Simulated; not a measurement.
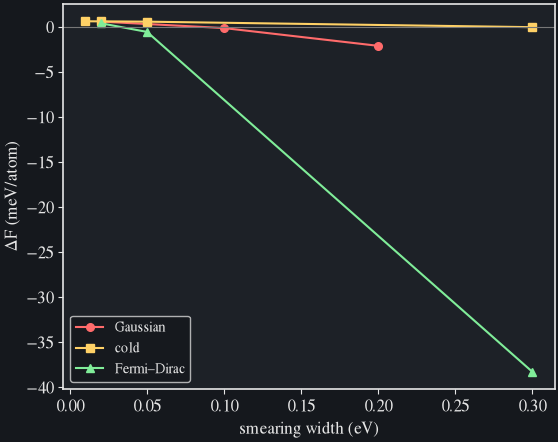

Free energy against smearing width for several smearing schemes.
- system: Al3Cu2 (P-3m1, 5 atoms in the cell)
- method: unnamed code, DFT PBEsol, scalar-relativistic, plane waves, PAW; cutoff 420 eV, 12×12×8 k-mesh
ΔF is counted from the tetrahedron result.

**Which schemes tolerate a large width?**

Gaussian smearing: −2.1 meV/atom at 0.2 eV. Cold smearing: within 1 meV/atom of zero at 0.3 eV. Fermi–Dirac smearing: −38 meV/atom at 0.3 eV. Plain smearing lowers the free energy by a term of second order in the width; Methfessel–Paxton and cold smearing are built to cancel that term.

Cost: 11 timed runs behind this (PBEsol single point) took 18 to 33 s of wall time each (median 25 s), on one thread of Intel Xeon at 2.5 GHz (Skylake/Cascade Lake) or Intel Xeon at 2.7 GHz. Shared hosts; development build.
